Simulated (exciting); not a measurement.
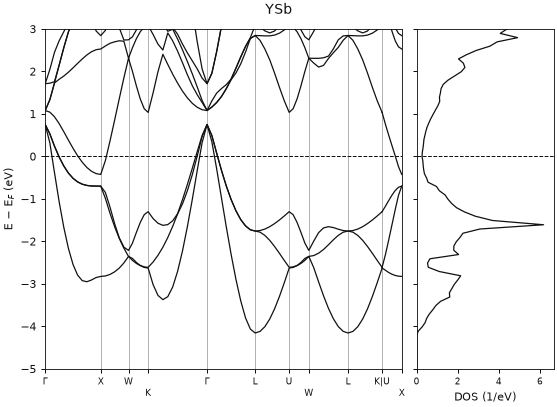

Band structure and density of states. Energies are counted from the Fermi level.

What lattice type does the k path imply?

Answer. A face-centred cubic lattice: the path Γ–X–W–K–Γ–L–U–W–L–K|U–X runs through the special points of its Brillouin zone.

Structure: rocksalt YSb, space group Fm-3m (No. 225), 2 atoms in the primitive cell; cubic a = 6.190 Å.

Method: LDA, all-electron LAPW+lo, shipped species files, valence relativity iora*, no spin polarisation, no spin-orbit coupling, 8×8×8 k mesh, Fermi-Dirac smearing of 0.05 eV (exciting sodium).

Is there a gap at the Fermi level?

Answer. A metal: 4 bands cross the Fermi level along this path.

Which levels at X lie nearest to the Fermi level?

Answer. At X the nearest levels lie 0.43 eV below and 2.53 eV above the Fermi level.

On which lines of the path do bands cross the Fermi level?

Answer. Bands cross the Fermi level on Γ–X, X–W, K–Γ, Γ–L and U–X, and not on W–K, L–U, U–W, W–L and L–K.

What is the density of states at the Fermi level?

Answer. The density of states at the Fermi level is about 0.29 per eV and cell (mean within 0.25 eV), or 0.15 per atom.

Spin-orbit coupling is left out, which matters for Sb. Bands are joined in order of energy, so crossings between the computed points show as kinks or gaps.

Timing: the LDA band structure behind this (2 atoms in its input) took 1.8 min on one thread of Arm Neoverse V2. Command: `OMP_NUM_THREADS=1 exciting_smp`. The host was shared with other jobs.
